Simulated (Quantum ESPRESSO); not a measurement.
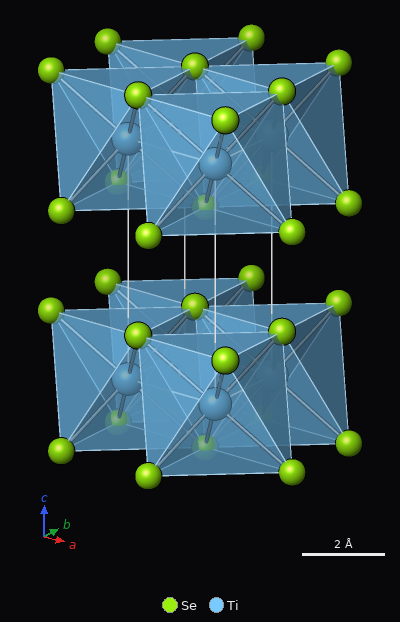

*The input geometry (polyhedral view of the cell of the calculation, seen slightly off an axis; polyhedra are completed across the faces of the cell).*

## Run report: TiSe2, relaxation of cell and atoms (part 1 of 4)

The run: relaxation of cell and atoms of TiSe2 (P-3m1, 3 atoms in the cell). Method and program: Kohn-Sham DFT of a periodic cell, PBE with D3(BJ), PseudoDojo 0.4.1 SR PBE standard, no spin polarisation (Quantum ESPRESSO 7.5).

The structure derives from an entry of the Crystallography Open Database.

### Input
```
&CONTROL
  calculation = 'vc-relax'
  prefix = 'pwscf'
  outdir = './tmp'
  pseudo_dir = './pseudo'
  tprnfor = .true.
  tstress = .true.
  disk_io = 'low'
  nstep = 40
  forc_conv_thr = 0.0004
  etot_conv_thr = 1d-05
/
&SYSTEM
  ibrav = 0
  nat = 3
  ntyp = 2
  ecutwfc = 86
  nbnd = 31
  occupations = 'smearing'
  smearing = 'fd'
  degauss = 0.00367493
  vdw_corr = 'grimme-d3'
  dftd3_version = 4
/
&ELECTRONS
  conv_thr = 6d-10
  electron_maxstep = 120
  mixing_beta = 0.5
/
&IONS
  ion_dynamics = 'bfgs'
/
&CELL
  cell_dynamics = 'bfgs'
  press = 0
  press_conv_thr = 0.3
/
ATOMIC_SPECIES
Se    78.9710 Se.upf
Ti    47.8670 Ti.upf
CELL_PARAMETERS bohr
   6.6820715767    0.0000000000    0.0000000000
  -3.3410357883    5.7868437353    0.0000000000
   0.0000000000    0.0000000000   11.3459156523
ATOMIC_POSITIONS bohr
Se     3.3410357887    1.9289479116    8.4504379778
Se    -0.0000000003    3.8578958238    2.8954776745
Ti     0.0000000000    0.0000000000    0.0000000000
K_POINTS automatic
9 9 5 0 0 0
```

Run on 1 thread of Arm Neoverse V2, 24 GiB of memory available, shared host.

Launched with:
```bash
OMP_NUM_THREADS=1 pw.x -in pw.in > pw.out
```

### Log
```
This program is part of the open-source Quantum ESPRESSO suite
     for quantum simulation of materials; please cite
         "P. Giannozzi et al., J. Phys.:Condens. Matter 21 395502 (2009);
         "P. Giannozzi et al., J. Phys.:Condens. Matter 29 465901 (2017);
         "P. Giannozzi et al., J. Chem. Phys. 152 154105 (2020);
          URL
     in publications or presentations arising from this work. More details at

     Message from routine setup:
     using ibrav=0 with symmetry is DISCOURAGED, use correct ibrav instead

     G-vector sticks info
     --------------------
     sticks:   dense  smooth     PW     G-vecs:    dense   smooth      PW
     Sum        1057    1057    301                47203    47203    7307

     Using Slab Decomposition

     bravais-lattice index     =            0
     lattice parameter (alat)  =       6.6821  a.u.
     unit-cell volume          =     438.7250 (a.u.)^3
     number of atoms/cell      =            3
     number of atomic types    =            2
     number of electrons       =        44.00
     number of Kohn-Sham states=           31
     kinetic-energy cutoff     =      86.0000  Ry
     charge density cutoff     =     344.0000  Ry
     scf convergence threshold =      6.0E-10
     mixing beta               =       0.5000
     number of iterations used =            8  plain     mixing
     energy convergence thresh.=      1.0E-05
     force convergence thresh. =      4.0E-04
     press convergence thresh. =      3.0E-01
     Exchange-correlation= PBE
                           (   1   4   3   4   0   0   0)
     nstep                     =           40

     celldm(1)=   6.682072  celldm(2)=   0.000000  celldm(3)=   0.000000
     celldm(4)=   0.000000  celldm(5)=   0.000000  celldm(6)=   0.000000

     crystal axes: (cart. coord. in units of alat)
               a(1) = (   1.000000   0.000000   0.000000 )
               a(2) = (  -0.500000   0.866025   0.000000 )
               a(3) = (   0.000000   0.000000   1.697964 )

     reciprocal axes: (cart. coord. in units 2 pi/alat)
               b(1) = (  1.000000  0.577350 -0.000000 )
               b(2) = (  0.000000  1.154701  0.000000 )
               b(3) = (  0.000000 -0.000000  0.588941 )

     PseudoPot. # 1 for Se read from file:
     Se.upf
     Pseudo is Norm-conserving + core correction, Zval = 16.0
     Generated using ONCVPSP code by D. R. Hamann
     Using radial grid of 1214 points,  6 beta functions with:
                l(1) =   0
                l(2) =   0
                l(3) =   1
                l(4) =   1
                l(5) =   2
                l(6) =   2

     PseudoPot. # 2 for Ti read from file:
     Ti.upf
     Pseudo is Norm-conserving + core correction, Zval = 12.0
     Generated using ONCVPSP code by D. R. Hamann
     Using radial grid of 1586 points,  6 beta functions with:
                l(1) =   0
                l(2) =   0
                l(3) =   1
                l(4) =   1
                l(5) =   2
                l(6) =   2

     atomic species   valence    mass     pseudopotential
     Se               16.00    78.97100     Se( 1.00)
     Ti               12.00    47.86700     Ti( 1.00)

     12 Sym. Ops., with inversion, found

   Cartesian axes

     site n.     atom                  positions (alat units)
         1        Se     tau(   1) = (   0.5000000   0.2886751   1.2646434  )
         2        Se     tau(   2) = (  -0.0000000   0.5773503   0.4333204  )
         3        Ti     tau(   3) = (   0.0000000   0.0000000   0.0000000  )

     --------------------------------------------
     DFT-D3 Dispersion Correction (3-body terms):
     --------------------------------------------
       Reference C6 values for interpolation:

         atom   Coordination number   C6
         Ti         0.000          2723.84
         Ti         1.830           604.00
         Ti         3.868           643.18
         Se         0.000           427.35
         Se         0.990           427.57
         Se         1.981           421.05

       Values used:

         atom   Coordination number  R0_AB[au]  C6      C8
         Se         3.605            3.332    421.05  29958.36
         Se         3.605            3.332    421.05  29958.36
         Ti         7.214            3.557    643.18  76289.64

         Molecular C6 ( Ry / a.u.^6 ) =      4384.84

     number of k points=    50  Fermi-Dirac smearing, width (Ry)=  0.0037
                       cart. coord. in units 2pi/alat
        k(    1) = (   0.0000000   0.0000000   0.0000000), wk =   0.0049383
        k(    2) = (   0.0000000   0.0000000   0.1177881), wk =   0.0098765
        k(    3) = (   0.0000000   0.0000000   0.2355763), wk =   0.0098765
        k(    4) = (   0.0000000   0.1283001   0.0000000), wk =   0.0296296
        k(    5) = (   0.0000000   0.1283001   0.1177881), wk =   0.0296296
        k(    6) = (   0.0000000   0.1283001   0.2355763), wk =   0.0296296
        k(    7) = (   0.0000000   0.2566001   0.0000000), wk =   0.0296296
        k(    8) = (   0.0000000   0.2566001   0.1177881), wk =   0.0296296
        k(    9) = (   0.0000000   0.2566001   0.2355763), wk =   0.0296296
        k(   10) = (   0.0000000   0.3849002   0.0000000), wk =   0.0296296
        k(   11) = (   0.0000000   0.3849002   0.1177881), wk =   0.0296296
        k(   12) = (   0.0000000   0.3849002   0.2355763), wk =   0.0296296
        k(   13) = (   0.0000000   0.5132002   0.0000000), wk =   0.0296296
        k(   14) = (   0.0000000   0.5132002   0.1177881), wk =   0.0296296
        k(   15) = (   0.0000000   0.5132002   0.2355763), wk =   0.0296296
        k(   16) = (   0.1111111   0.1924501   0.0000000), wk =   0.0296296
        k(   17) = (   0.1111111   0.1924501   0.1177881), wk =   0.0592593
        k(   18) = (   0.1111111   0.1924501   0.2355763), wk =   0.0592593
        k(   19) = (   0.1111111   0.3207501   0.0000000), wk =   0.0592593
        k(   20) = (   0.1111111   0.3207501   0.1177881), wk =   0.0592593
        k(   21) = (   0.1111111   0.3207501   0.2355763), wk =   0.0592593
        k(   22) = (   0.1111111   0.4490502   0.0000000), wk =   0.0592593
        k(   23) = (   0.1111111   0.4490502   0.1177881), wk =   0.0592593
        k(   24) = (   0.1111111   0.4490502   0.2355763), wk =   0.0592593
        k(   25) = (   0.1111111   0.5773503   0.0000000), wk =   0.0296296
        k(   26) = (   0.1111111   0.5773503   0.1177881), wk =   0.0592593
        k(   27) = (   0.1111111   0.5773503   0.2355763), wk =   0.0592593
        k(   28) = (   0.2222222   0.3849002   0.0000000), wk =   0.0296296
        k(   29) = (   0.2222222   0.3849002   0.1177881), wk =   0.0592593
        k(   30) = (   0.2222222   0.3849002   0.2355763), wk =   0.0592593
        k(   31) = (   0.2222222   0.5132002   0.0000000), wk =   0.0592593
        k(   32) = (   0.2222222   0.5132002   0.1177881), wk =   0.0592593
        k(   33) = (   0.2222222   0.5132002   0.2355763), wk =   0.0592593
        k(   34) = (   0.3333333   0.5773503   0.0000000), wk =   0.0098765
        k(   35) = (   0.3333333   0.5773503   0.1177881), wk =   0.0197531
        k(   36) = (   0.3333333   0.5773503   0.2355763), wk =   0.0197531
        k(   37) = (   0.0000000   0.1283001  -0.1177881), wk =   0.0296296
        k(   38) = (   0.0000000   0.1283001  -0.2355763), wk =   0.0296296
        k(   39) = (   0.0000000   0.2566001  -0.1177881), wk =   0.0296296
        k(   40) = (   0.0000000   0.2566001  -0.2355763), wk =   0.0296296
        k(   41) = (   0.0000000   0.3849002  -0.1177881), wk =   0.0296296
        k(   42) = (   0.0000000   0.3849002  -0.2355763), wk =   0.0296296
        k(   43) = (   0.0000000   0.5132002  -0.1177881), wk =   0.0296296
        k(   44) = (   0.0000000   0.5132002  -0.2355763), wk =   0.0296296
        k(   45) = (  -0.1111111   0.3207501  -0.1177881), wk =   0.0592593
        k(   46) = (  -0.1111111   0.3207501  -0.2355763), wk =   0.0592593
        k(   47) = (  -0.1111111   0.4490502  -0.1177881), wk =   0.0592593
        k(   48) = (  -0.1111111   0.4490502  -0.2355763), wk =   0.0592593
        k(   49) = (  -0.2222222   0.5132002  -0.1177881), wk =   0.0592593
        k(   50) = (  -0.2222222   0.5132002  -0.2355763), wk =   0.0592593

     Dense  grid:    47203 G-vectors     FFT dimensions: (  40,  40,  72)

     Initial potential from superposition of free atoms

     starting charge      43.9983, renormalised to      44.0000
     Starting wfcs are   28 randomized atomic wfcs +    3 random wfcs

     Self-consistent Calculation

     iteration #  1     ecut=    86.00 Ry     beta= 0.50
     Davidson diagonalization with overlap
     ethr =  1.00E-02,  avg # of iterations =  5.9

     Threshold (ethr) on eigenvalues was too large:
     Diagonalizing with lowered threshold

     Davidson diagonalization with overlap
     ethr =  2.72E-04,  avg # of iterations =  2.8

     total energy              =    -603.95125757 Ry
     estimated scf accuracy    <       0.12455178 Ry

     iteration #  2     ecut=    86.00 Ry     beta= 0.50
     Davidson diagonalization with overlap
     ethr =  2.83E-04,  avg # of iterations =  2.8

     total energy              =    -603.91050158 Ry
     estimated scf accuracy    <       0.46032248 Ry

     iteration #  3     ecut=    86.00 Ry     beta= 0.50
     Davidson diagonalization with overlap
     ethr =  2.83E-04,  avg # of iterations =  2.2

     total energy              =    -603.98280449 Ry
     estimated scf accuracy    <       0.09200773 Ry

     iteration #  4     ecut=    86.00 Ry     beta= 0.50
     Davidson diagonalization with overlap
     ethr =  2.09E-04,  avg # of iterations =  1.2

     total energy              =    -603.98916659 Ry
     estimated scf accuracy    <       0.00322422 Ry

     iteration #  5     ecut=    86.00 Ry     beta= 0.50
     Davidson diagonalization with overlap
     ethr =  7.33E-06,  avg # of iterations =  5.1

     total energy              =    -603.98957882 Ry
     estimated scf accuracy    <       0.00034432 Ry

     iteration #  6     ecut=    86.00 Ry     beta= 0.50
     Davidson diagonalization with overlap
     ethr =  7.83E-07,  avg # of iterations =  2.0

     total energy              =    -603.98961920 Ry
     estimated scf accuracy    <       0.00000413 Ry

     iteration #  7     ecut=    86.00 Ry     beta= 0.50
     Davidson diagonalization with overlap
     ethr =  9.40E-09,  avg # of iterations =  2.6

     total energy              =    -603.98961980 Ry
     estimated scf accuracy    <       0.00000069 Ry

     iteration #  8     ecut=    86.00 Ry     beta= 0.50
     Davidson diagonalization with overlap
     ethr =  1.56E-09,  avg # of iterations =  2.0

     total energy              =    -603.98961990 Ry
     estimated scf accuracy    <          8.6E-09 Ry

     iteration #  9     ecut=    86.00 Ry     beta= 0.50
     Davidson diagonalization with overlap
     ethr =  1.95E-11,  avg # of iterations =  4.1

     total energy              =    -603.98961990 Ry
     estimated scf accuracy    <          8.9E-10 Ry

     iteration # 10     ecut=    86.00 Ry     beta= 0.50
     Davidson diagonalization with overlap
     ethr =  2.01E-12,  avg # of iterations =  2.0

     End of self-consistent calculation

          k = 0.0000 0.0000 0.0000 (  5829 PWs)   bands (ev):

   -47.5202 -37.2885 -37.2885 -37.2883 -37.2883 -37.2753 -37.2753 -37.2746
   -37.2746 -37.2668 -37.2664 -23.7548 -23.7432 -23.7432  -3.8825  -2.4528
     4.7396   7.7702   7.7702  10.2690  10.5481  10.5481  10.5538  10.5538
    10.7388  13.4068  13.4068  15.7382  15.9058  19.4978  19.4978

          k = 0.0000 0.0000 0.1178 (  5829 PWs)   bands (ev):

   -47.5202 -37.2886 -37.2886 -37.2882 -37.2882 -37.2752 -37.2752 -37.2747
   -37.2747 -37.2668 -37.2664 -23.7548 -23.7432 -23.7432  -3.7887  -2.6101
     5.1109   7.7888   7.7888   9.2661  10.4720  10.4720  10.5465  10.5465
    11.1323  13.5198  13.5198  15.8680  16.5336  19.4960  19.4960

          k = 0.0000 0.0000 0.2356 (  5890 PWs)   bands (ev):

   -47.5202 -37.2887 -37.2887 -37.2881 -37.2881 -37.2751 -37.2751 -37.2748
   -37.2748 -37.2667 -37.2665 -23.7548 -23.7432 -23.7432  -3.5587  -2.9373
     6.0248   7.8200   7.8200   7.8725  10.3542  10.3542  10.5359  10.5359
    11.2994  13.7002  13.7002  16.1456  17.4958  19.4730  19.4730

          k = 0.0000 0.1283 0.0000 (  5887 PWs)   bands (ev):

   -47.5194 -37.2884 -37.2883 -37.2883 -37.2881 -37.2754 -37.2753 -37.2746
   -37.2746 -37.2667 -37.2663 -23.7538 -23.7523 -23.7456  -3.7502  -2.4088
     4.9167   7.4677   7.8064   9.2906   9.8313  10.1985  10.6062  11.1161
    11.1585  13.0949  13.3567  16.5546  16.7005  19.1084  20.0255

          k = 0.0000 0.1283 0.1178 (  5898 PWs)   bands (ev):

   -47.5194 -37.2886 -37.2884 -37.2882 -37.2881 -37.2753 -37.2753 -37.2747
   -37.2746 -37.2667 -37.2663 -23.7538 -23.7523 -23.7456  -3.6605  -2.5537
     5.2506   7.4637   7.7939   9.0704   9.5432   9.8645  10.6687  11.1839
    11.4912  13.1175  13.2594  16.6421  17.2471  18.9312  20.1973

          k = 0.0000 0.1283 0.2356 (  5887 PWs)   bands (ev):

   -47.5194 -37.2886 -37.2885 -37.2881 -37.2880 -37.2752 -37.2751 -37.2748
   -37.2748 -37.2666 -37.2664 -23.7538 -23.7523 -23.7456  -3.4358  -2.8652
     6.1018   7.1380   7.8305   8.5218   9.1302   9.7748  10.6831  11.1402
    11.7214  13.1210  13.4278  16.9042  18.0995  18.7224  19.6078

          k = 0.0000 0.2566 0.0000 (  5921 PWs)   bands (ev):

   -47.5173 -37.2884 -37.2881 -37.2880 -37.2876 -37.2755 -37.2754 -37.2747
   -37.2745 -37.2664 -37.2660 -23.7803 -23.7515 -23.7464  -3.3831  -2.2980
     5.4192   6.8447   7.6455   7.8725   9.2146   9.5707  10.4493  11.4141
    11.4327  13.1632  13.3975  17.1807  17.7049  18.9768  19.5391

          k = 0.0000 0.2566 0.1178 (  5916 PWs)   bands (ev):

   -47.5173 -37.2884 -37.2882 -37.2878 -37.2877 -37.2754 -37.2753 -37.2748
   -37.2746 -37.2664 -37.2661 -23.7803 -23.7515 -23.7464  -3.3125  -2.3994
     5.5675   6.9450   7.4148   7.8128   9.3281   9.6273  10.3837  11.5106
    11.7651  12.7384  13.1486  16.9799  17.4730  19.0079  19.7723

          k = 0.0000 0.2566 0.2356 (  5885 PWs)   bands (ev):

   -47.5173 -37.2883 -37.2882 -37.2880 -37.2876 -37.2753 -37.2752 -37.2749
   -37.2747 -37.2663 -37.2662 -23.7803 -23.7515 -23.7464  -3.1111  -2.6597
     6.0327   6.6835   7.6542   7.8313   8.9735   9.2838  10.4798  11.5398
    12.0243  12.4823  13.1394  16.9816  17.6010  18.6445  20.2679

          k = 0.0000 0.3849 0.0000 (  5919 PWs)   bands (ev):

   -47.5150 -37.2885 -37.2879 -37.2875 -37.2871 -37.2755 -37.2755 -37.2749
   -37.2744 -37.2661 -37.2658 -23.8102 -23.7583 -23.7395  -2.8804  -2.1859
     5.8511   6.1980   6.6347   7.8732   8.6025   8.8409  10.2921  11.4527
    11.6922  13.3995  13.5806  16.7940  17.2472  17.8957  19.7947

          k = 0.0000 0.3849 0.1178 (  5926 PWs)   bands (ev):

   -47.5150 -37.2884 -37.2880 -37.2874 -37.2872 -37.2754 -37.2754 -37.2751
   -37.2745 -37.2660 -37.2658 -23.8102 -23.7583 -23.7395  -2.8558  -2.2107
     5.5699   6.1536   6.8359   7.7650   9.0275   9.1302  10.1480  11.4871
    11.9458  12.8595  13.3178  16.3557  16.5569  19.1320  19.7515

          k = 0.0000 0.3849 0.2356 (  5915 PWs)   bands (ev):

   -47.5150 -37.2884 -37.2879 -37.2874 -37.2872 -37.2754 -37.2752 -37.2751
   -37.2747 -37.2660 -37.2659 -23.8102 -23.7583 -23.7396  -2.7221  -2.3677
     5.5426   5.9489   7.3414   7.7256   8.9960   9.0997  10.1360  11.5422
    11.9387  12.8383  13.1272  16.2752  16.3180  18.6321  19.4588

          k = 0.0000 0.5132 0.0000 (  5901 PWs)   bands (ev):

   -47.5135 -37.2885 -37.2878 -37.2872 -37.2867 -37.2755 -37.2754 -37.2752
   -37.2743 -37.2659 -37.2656 -23.8297 -23.7627 -23.7350  -2.4224  -2.1846
     5.0378   6.3448   6.9760   7.7380   7.8122   8.7088  10.1985  11.4424
    11.8234  13.3237  13.7151  16.3895  16.9052  17.5815  19.2139

          k = 0.0000 0.5132 0.1178 (  5921 PWs)   bands (ev):

   -47.5135 -37.2885 -37.2877 -37.2871 -37.2868 -37.2754 -37.2753 -37.2753
   -37.2744 -37.2658 -37.2656 -23.8297 -23.7627 -23.7351  -2.4674  -2.1265
     4.9604   5.9485   7.0889   7.7056   8.4069   8.8908  10.1136  11.4413
    11.8742  13.2709  13.4898  15.6953  16.5480  18.5581  19.1183

          k = 0.0000 0.5132 0.2356 (  5923 PWs)   bands (ev):

   -47.5135 -37.2886 -37.2877 -37.2870 -37.2869 -37.2755 -37.2752 -37.2751
   -37.2747 -37.2658 -37.2657 -23.8297 -23.7627 -23.7351  -2.4511  -2.1362
     4.9278   5.6080   7.3454   7.6133   8.8973   9.0749   9.9579  11.4505
    11.8386  13.2124  13.5866  15.3833  16.1206  17.6006  19.1632

          k = 0.1111 0.1925 0.0000 (  5906 PWs)   bands (ev):

   -47.5180 -37.2884 -37.2882 -37.2880 -37.2878 -37.2755 -37.2754 -37.2747
   -37.2745 -37.2665 -37.2661 -23.7713 -23.7511 -23.7478  -3.5002  -2.3309
     5.2576   7.0586   7.7841   8.2381   9.0348   9.8726  10.6352  11.3799
    11.3865  13.0203  13.2896  17.5751  17.7064  18.7409  20.1303

          k = 0.1111 0.1925 0.1178 (  5903 PWs)   bands (ev):

   -47.5180 -37.2884 -37.2882 -37.2881 -37.2878 -37.2754 -37.2753 -37.2747
   -37.2746 -37.2665 -37.2661 -23.7713 -23.7511 -23.7478  -3.4158  -2.4577
     5.5153   7.0542   7.7452   8.2046   9.0354   9.4842  10.7277  11.2792
    11.6360  13.0565  13.1137  17.6951  17.8536  18.7667  19.1895

          k = 0.1111 0.1925 0.2356 (  5875 PWs)   bands (ev):

   -47.5180 -37.2884 -37.2882 -37.2882 -37.2877 -37.2753 -37.2751 -37.2749
   -37.2748 -37.2664 -37.2662 -23.7713 -23.7511 -23.7479  -3.2026  -2.7371
     6.1327   6.8060   7.7324   8.3022   8.8092   9.0131  10.7914  11.2971
    11.9355  12.7207  13.1449  17.9424  18.2467  18.6545  18.8408

          k = 0.1111 0.3208 0.0000 (  5920 PWs)   bands (ev):
```

The PBE+D3(BJ) cell relaxation behind this (3 atoms in its input) took 21 min on one thread of Arm Neoverse V2. The machine was shared with other jobs.
